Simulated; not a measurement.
System: C on a slab of content Sn.

Structure:
```yaml
crystal:
  lattice:
    - [4.62560, 0.00000, 0.00000]
    - [0.00000, 6.54160, 0.00000]
    - [0.00000, 0.00000, 23.93840]
  atoms:
    - { symbol: Sn, position: [0.50000, 0.00000, 0.35508] }
    - { symbol: Sn, position: [0.00000, 0.25000, 0.35508] }
    - { symbol: Sn, position: [0.00000, 0.50000, 0.45169] }
    - { symbol: Sn, position: [0.50000, 0.75000, 0.45169] }
    - { symbol: Sn, position: [0.50000, 0.99918, 0.55018] }
    - { symbol: Sn, position: [0.00000, 0.25082, 0.55018] }
    - { symbol: Sn, position: [0.00000, 0.50062, 0.64649] }
    - { symbol: Sn, position: [0.50000, 0.74938, 0.64649] }
```

Method: adsorption at several starting sites on a slab cut from the named crystal, one adsorbate a surface cell, the lower planes held, the adsorption energy counts from the clean slab and the free, spin-polarised adsorbate, negative where bound, plane waves with PAW datasets, Γ-centred k mesh. Level: PBEsol, no spin polarisation.

crystal formula Sn; crystal space group number 227; Miller index h 1; Miller index k 1; Miller index l 0; top plane Sn; bottom plane Sn; planes 4; surface cell (1, 1); slab thickness as cut 6.94 Å; vacuum 17 Å; surface area 30.26 Å²; wave cutoff 420 eV; k mesh 6×5×1; occupations Gaussian; smearing width 0.1 eV; boundary dipole corrected; adsorbate C.

Sites are named by a rule of distances and placed in fractions of the cell vectors a and b; the slab's top layers relax too; key: 1 = top site at (0.00, 0.50); 2 = hollow site at (0.00, 0.00); 3 = bridge site at (0.75, 0.12).

Describe the result: the adsorption energy of each starting site.

The adsorbate slid sideways from no. 1 (by 1.7 Å). Among these starts the lowest is no. 3, at −4.729 eV; the next, no. 2, is 0.008 eV higher. In rising order: no. 3 (−4.729), no. 2 (−4.721), no. 1 (−4.490), in eV. The height over highest slab atom, in Å, is 0.201 for no. 1, −1.778 for no. 2 and −0.705 for no. 3. The lateral move, in Å, is 1.68 for no. 1, 0.14 for no. 2 and 0.00 for no. 3.

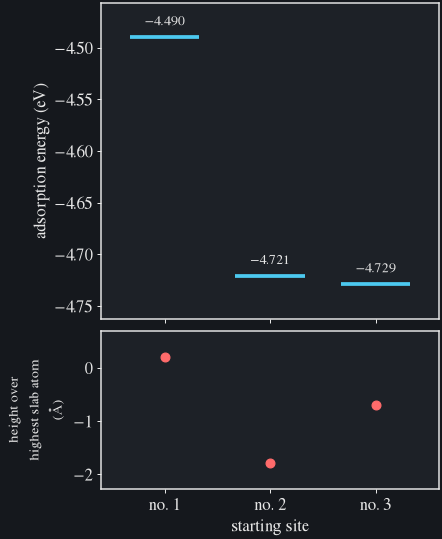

Caveats: xc potential rough in thin density.

Run times: 4 timed runs behind this (PBEsol relaxation; inputs of 8 to 9 atoms) took 68 s to 12 min of wall time each, on 2 threads of Arm Neoverse V1 or Arm Neoverse V2. Launch command: `dft run input.yaml --threads 2 --pin off --max-ram 5120MiB --backend cpu --events-out ev --progress --plain --runs-dir out`. The hosts were shared, and the program was a development build.
